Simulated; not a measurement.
Structure data:

```
Si N O
1.0
     8.96432    0.00000    0.00000
     0.00000    5.54878    0.00000
     0.00000    0.00000    4.89715
Si N O
8 8 4
Cartesian
  1.5867 0.8344 1.3494
  7.3776 4.7144 3.7980
  7.3776 0.8344 1.3494
  1.5867 4.7144 3.7980
  6.0689 3.6088 1.3494
  2.8954 1.9400 3.7980
  2.8954 3.6088 1.3494
  6.0689 1.9400 3.7980
  1.9669 0.6854 3.0348
  6.9974 4.8634 0.5862
  6.9974 0.6854 3.0348
  1.9669 4.8634 0.5862
  6.4491 3.4598 3.0348
  2.5152 2.0890 0.5862
  2.5152 3.4598 3.0348
  6.4491 2.0890 0.5862
  4.4822 3.9361 1.1042
  4.4822 1.6127 3.5528
  0.0000 1.1617 1.1042
  0.0000 4.3871 3.5528
```

Question: Say what kind of structure these coordinates give.

Answer: Chemical formula Si$_{2}$N$_{2}$O. The structure has Cmc2_1 (No. 36) symmetry and a base-centred orthorhombic lattice. There are 20 atoms in the cell: 8 Si, 8 N, 4 O. About every Si there are three N and one O in a distorted tetrahedral arrangement (1.73 to 1.74 Å to N, 1.64 Å to O). About every N there are three Si in a trigonal planar arrangement at 1.73 to 1.74 Å. Each O is bonded to two Si in a bent arrangement at 1.64 Å. The bonds build a three-dimensional framework.

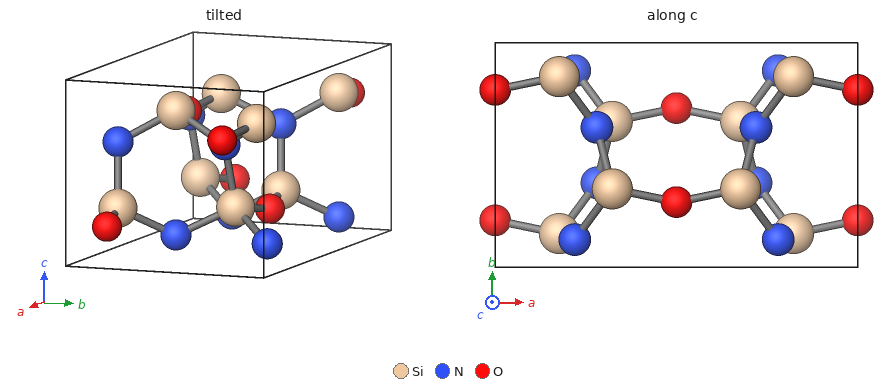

Crystal structure, ball-and-stick style, seen slightly off an axis and along the c axis. Lines trace the edges of the conventional unit cell. Colours: silicon light orange, nitrogen blue, oxygen red.

It derives from a structure as deposited in the Crystallography Open Database. What is shown is the relaxed result from DFT PBE, scalar-relativistic, plane waves, PAW.

Timing: a run of the PBE cell relaxation behind this (10 atoms in its input) took 56 s on one thread of AMD EPYC 7R43 (Zen 3), with a peak memory of 0.51 GiB. Launch command: `dft run input.yaml --threads 1 --pin off --max-ram 2560MiB --backend cpu --events-out ev --progress --plain --runs-dir out`. The host was shared, so the time is rough. The program was a development build.
